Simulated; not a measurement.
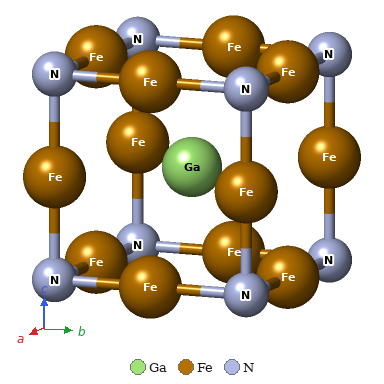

System: GaFe₃N, space group Pm-3m (No. 221). The picture shows the cell.

The given structure:
```
CELL_PARAMETERS angstrom
3.72874 0.00000 0.00000
0.00000 3.72874 0.00000
0.00000 0.00000 3.72874
ATOMIC_POSITIONS crystal
Ga 0.50000 0.50000 0.50000
Fe 0.50000 0.00000 0.00000
Fe 0.00000 0.50000 0.00000
Fe 0.00000 0.00000 0.50000
N 0.00000 0.00000 0.00000
```

Input of one of the runs behind the figure:
```
crystal:
  lattice:
    - [3.728742, 0.0, 0.0]
    - [0.0, 3.728742, 0.0]
    - [0.0, 0.0, 3.728742]
  atoms:
    - { symbol: Ga, position: [0.5, 0.5, 0.5] }
    - { symbol: Fe, position: [0.5, 0.0, 0.0], spin: 4.0 }
    - { symbol: Fe, position: [0.0, 0.5, 0.0], spin: 4.0 }
    - { symbol: Fe, position: [0.0, 0.0, 0.5], spin: 4.0 }
    - { symbol: "N", position: [0.0, 0.0, 0.0] }
basis:
  ecutwfc: 500
kpoints:
  mp_grid: { grid: [10, 10, 10] }
hamiltonian:
  xc: r2scan
scf:
  occupations: { method: gaussian, width: 0.1 }
  lower_state_search: "off"
output:
  forces: true
  stress: true
  eigenvalues: true
  populations: true
magnetization:
  spin_polarized: true
```

Command:
```bash
dft run input.yaml --threads 1 --pin off --max-ram 2560MiB --backend cpu --events-out ev --progress --plain --runs-dir out
```

Method: several magnetic starts of one crystal ranked at fixed atoms, signs over the magnetic atoms (u up, d down); plane-wave DFT of a periodic cell. Level: r2SCAN.

cell charge 0 e; exact exchange fraction 0; dispersion correction none; potentials PAW default; wave cutoff 500 eV; k mesh 10x10x10; occupation rule Gaussian; occupation width 0.1 eV.

Predict the energy above the lowest of each magnetic start. The cases: non-magnetic; ferromagnetic.

Among these starts the lowest is ferromagnetic; non-magnetic is 234 meV/atom higher.

| magnetic start | energy above the lowest (meV/atom) | largest site moment (μB) | final order |
| --- | --- | --- | --- |
| non-magnetic | 234 | 0.000 | non-magnetic |
| ferromagnetic | 0 | 1.926 | ferromagnetic |

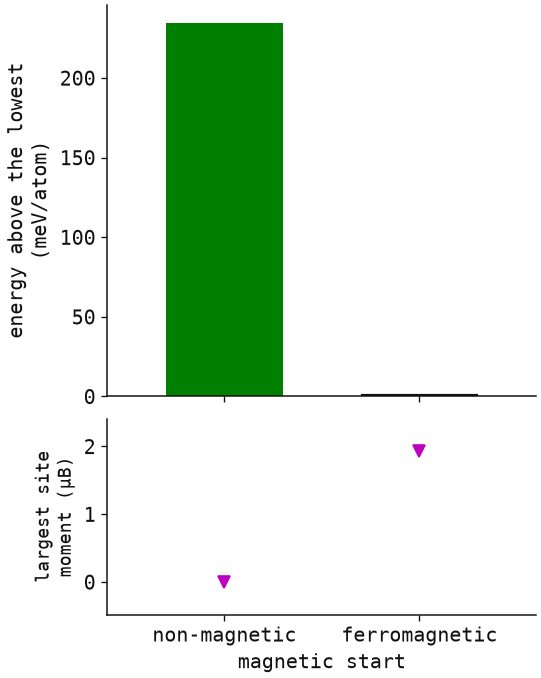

Limits of the calculation: not tested for a lower state; the state may not be the lowest.

Cost: of two timed runs behind this (r2SCAN single point; inputs of 5 atoms), the shorter took 15 s of wall time and the longer 65 s, on one thread of Arm Neoverse V2. The hosts were shared, so the times are rough. The program was a development build.
